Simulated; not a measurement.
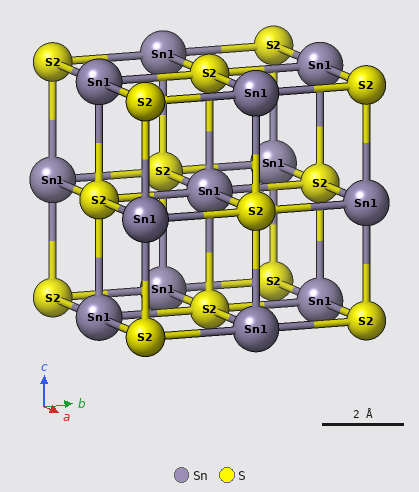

Fig. 1: The input geometry of run 1 (ball-and-stick view of the cell 4 times as large as that of the calculation, set on its symmetry axes, seen slightly off an axis; atoms are numbered from 1 in the order of the input). Near neighbours in the crystal (not all of them lie inside the picture): Sn has 6 S at 2.98 Å; S has 6 Sn at 2.98 Å.

**SnS: one change and its effect**

System: SnS (Fm-3m, 2 atoms in the cell).
Method of run 1: DFT, PBE, dispersion d3bj, plane waves, PAW, no spin polarisation.

The structure derives from an entry of the Crystallography Open Database. Text and figures count atoms from 1; the logs count them from 0 in places.

## The input, run 1
```yaml
crystal:
  lattice:
    - [0.0, 2.9772324658, 2.9772324658]
    - [2.9772324658, 0.0, 2.9772324658]
    - [2.9772324658, 2.9772324658, 0.0]
  atoms:
    - { symbol: Sn, position: [0.5, 0.5, 0.5] }
    - { symbol: S, position: [0.0, 0.0, 0.0] }
basis:
  ecutwfc: 420
  ecutrho_ratio: 8
kpoints:
  mp_grid: { grid: [8, 8, 8] }
hamiltonian:
  xc: pbe
  dispersion: d3bj
scf:
  occupations: { method: gaussian, width: 0.02 }
output:
  forces: true
  eigenvalues: true
  stress: true
```

Command:
```bash
dft run input.yaml --threads 1 --pin off --max-ram 2560MiB --backend cpu --events-out ev --progress --plain --runs-dir out
```

Hardware: 1 thread of Intel Xeon (Granite Rapids), 32 GiB of memory available, shared host.

## Output, shortened to warnings, some set-up lines, iterations and results (run 1)
```
Basis set: ecut = 420 eV, 1037 PW (Γ), exchange–correlation on 80×80×80 points (8 copies of the dense FFT grid, shifted against one another)
Symmetry: 48 space group operations
k-points: 29 of 512
Initial density: superposition of atomic densities (neutral atoms: chi_scale 0, normalization atom), corrected by the library's trained network
[...]
SCF iter   1: F=—  HF=-6927.699133 eV  |F-HF|=—  |Δ(HF+E_count)|=         —  Δρ=6.69e-4  dr2=2.63e-4  ethr=1.77e-3  ⟨swp⟩=6.2  Hψ=2421  notcnv=0
SCF iter   2: F=—  HF=-6927.697860 eV  |F-HF|=—  |Δ(HF+E_count)|=   1.27e-3  Δρ=4.56e-4  dr2=1.21e-4  ethr=1.31e-6  ⟨swp⟩=2.9  Hψ=1011  notcnv=0
SCF iter   3: F=—  HF=-6927.697848 eV  |F-HF|=—  |Δ(HF+E_count)|=   1.23e-5  Δρ=1.80e-4  dr2=1.98e-5  ethr=6.07e-7  ⟨swp⟩=2.0  Hψ=652  notcnv=0
SCF iter   4: F=—  HF=-6927.697851 eV  |F-HF|=—  |Δ(HF+E_count)|=   3.45e-6  Δρ=6.87e-5  dr2=2.93e-6  ethr=9.89e-8  ⟨swp⟩=2.1  Hψ=541  notcnv=0
SCF iter   5: F=—  HF=-6927.697852 eV  |F-HF|=—  |Δ(HF+E_count)|=   9.13e-7  Δρ=3.36e-5  dr2=6.23e-7  ethr=1.46e-8  ⟨swp⟩=2.0  Hψ=498  notcnv=0
SCF iter   6: F=-6927.697852 eV  HF=-6927.697852 eV  |F-HF|=1.20e-7  |Δ(HF+E_count)|=   2.88e-7  Δρ=1.30e-5  dr2=9.37e-8  ethr=5.00e-10  ⟨swp⟩=3.8  Hψ=1605  notcnv=0
SCF 1 converged in 6 iterations: F = -6927.697852 eV  dr2 = 9.37e-8
SCF converged after 6 iterations
Free energy (F): -6927.697852 eV
Harris-Foulkes:  -6927.697852 eV  (|F-HF|=1.20e-7)
Internal energy: -6927.697852 eV  (E = F + TS)
E sigma→0 (E₀):  -6927.697852 eV
Fermi energy:    7.803831 eV
--- Per-component energies (eV) ---
  E_band       = -119.823366
  E_kinetic    = 289.031823
  E_local      = -1116.032751  (includes V_loc(G=0)·N_el)
  E_nonlocal   = -4.576044
  E_hartree    = 623.852324
  E_xc         = -479.656330
  E_vxc        = -182.877314  (∫ρ·V_xc dr)
  E_paw        = -4732.176148  (= ΣΔE_a)
  E_vpaw       = -353.058844  (= ΣTr[D̂ρ^β])
  E_aug_tail   = 0.000000  (compensation charges beyond the density's cutoff)
  E_ewald      = -1507.519753
  E_disp       = -0.620972  (pairwise vdW)
  E_smearing   = -0.000000  (= −TS)
  E_closure    = -0.000000  (closes the sum)
  Σ components = -6927.697852   (vs F -6927.697852, Δ=0.00e0)
--- Forces (eV/Å), atoms counted from 1 ---
  atom   1  Sn     0.00000000    -0.00000000     0.00000000
  atom   2  S     -0.00000000     0.00000000    -0.00000000
  max |Σ_I F_I| component: 3.26e-29 eV/Å
--- Stress (GPa, compression-positive) ---
       -4.432861       0.000000       0.000000
       -0.000000      -4.432861       0.000000
        0.000000       0.000000      -4.432861
  P = ⅓ Tr σ = -4.4329 GPa (-44.329 kbar)
```

For run 2 the input was changed thus:
```diff
-  ecutrho_ratio: 8
```

How does run 2 compare with run 1?

The energy doesn't change within 0.01 meV per atom. The number of SCF iterations is the same.

## Output, shortened to warnings, some set-up lines, iterations and results (run 2)
```
Basis set: ecut = 420 eV, 1037 PW (Γ), exchange–correlation on 60×60×60 points (8 copies of the dense FFT grid, shifted against one another)
Symmetry: 48 space group operations
k-points: 29 of 512
Initial density: superposition of atomic densities (neutral atoms: chi_scale 0, normalization atom), corrected by the library's trained network
[...]
SCF iter   1: F=—  HF=-6927.699123 eV  |F-HF|=—  |Δ(HF+E_count)|=         —  Δρ=6.58e-4  dr2=2.63e-4  ethr=1.77e-3  ⟨swp⟩=6.2  Hψ=2421  notcnv=0
SCF iter   2: F=—  HF=-6927.697854 eV  |F-HF|=—  |Δ(HF+E_count)|=   1.27e-3  Δρ=4.52e-4  dr2=1.21e-4  ethr=1.31e-6  ⟨swp⟩=2.9  Hψ=1011  notcnv=0
SCF iter   3: F=—  HF=-6927.697843 eV  |F-HF|=—  |Δ(HF+E_count)|=   1.13e-5  Δρ=1.78e-4  dr2=1.98e-5  ethr=6.07e-7  ⟨swp⟩=2.0  Hψ=652  notcnv=0
SCF iter   4: F=—  HF=-6927.697848 eV  |F-HF|=—  |Δ(HF+E_count)|=   4.98e-6  Δρ=6.79e-5  dr2=2.93e-6  ethr=9.89e-8  ⟨swp⟩=2.1  Hψ=541  notcnv=0
SCF iter   5: F=—  HF=-6927.697849 eV  |F-HF|=—  |Δ(HF+E_count)|=   9.59e-7  Δρ=3.36e-5  dr2=6.22e-7  ethr=1.46e-8  ⟨swp⟩=2.0  Hψ=498  notcnv=0
SCF iter   6: F=-6927.697849 eV  HF=-6927.697849 eV  |F-HF|=1.20e-7  |Δ(HF+E_count)|=   2.84e-7  Δρ=1.30e-5  dr2=9.40e-8  ethr=5.00e-10  ⟨swp⟩=3.7  Hψ=1608  notcnv=0
SCF 1 converged in 6 iterations: F = -6927.697849 eV  dr2 = 9.40e-8
SCF converged after 6 iterations
Free energy (F): -6927.697849 eV
Harris-Foulkes:  -6927.697849 eV  (|F-HF|=1.20e-7)
Internal energy: -6927.697849 eV  (E = F + TS)
E sigma→0 (E₀):  -6927.697849 eV
Fermi energy:    7.803830 eV
--- Per-component energies (eV) ---
  E_band       = -119.823391
  E_kinetic    = 289.031833
  E_local      = -1116.032778  (includes V_loc(G=0)·N_el)
  E_nonlocal   = -4.576038
  E_hartree    = 623.852338
  E_xc         = -479.656328
  E_vxc        = -182.877330  (∫ρ·V_xc dr)
  E_paw        = -4732.176151  (= ΣΔE_a)
  E_vpaw       = -353.058850  (= ΣTr[D̂ρ^β])
  E_aug_tail   = 0.000001  (compensation charges beyond the density's cutoff)
  E_ewald      = -1507.519753
  E_disp       = -0.620972  (pairwise vdW)
  E_smearing   = -0.000000  (= −TS)
  E_closure    = -0.000000  (closes the sum)
  Σ components = -6927.697849   (vs F -6927.697849, Δ=0.00e0)
--- Forces (eV/Å), atoms counted from 1 ---
  atom   1  Sn     0.00000000    -0.00000000    -0.00000000
  atom   2  S     -0.00000000     0.00000000     0.00000000
  max |Σ_I F_I| component: 2.86e-29 eV/Å
--- Stress (GPa, compression-positive) ---
       -4.432862       0.000000       0.000000
       -0.000000      -4.432862      -0.000000
        0.000000       0.000000      -4.432862
  P = ⅓ Tr σ = -4.4329 GPa (-44.329 kbar)
```

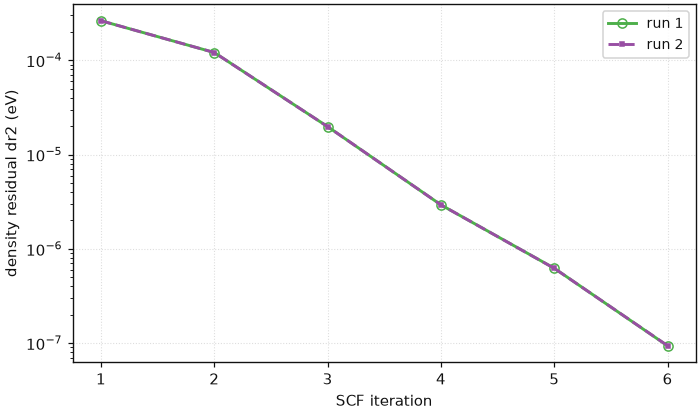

Fig. 2: Convergence of the two runs: density residual dr2 against the SCF iteration. Run 1 takes 6 iterations in all, and run 2 takes 6.

## The two runs side by side

| quantity | run 1 | run 2 |
| --- | --- | --- |
| outcome | converged | converged |
| free energy per atom (eV) | −3463.8489 | −3463.8489 |
| gap on the mesh (eV) | 0.27 | 0.27 |
| pressure (GPa) | −4.43 | −4.43 |
| largest force (eV/Å) | 0.000 | 0.000 |
| SCF iterations | 6 | 6 |
| irreducible k-points | 29 | 29 |
| plane waves at Γ | 1037 | 1037 |
| wall time (shared host) | 0.81 s | 0.72 s |
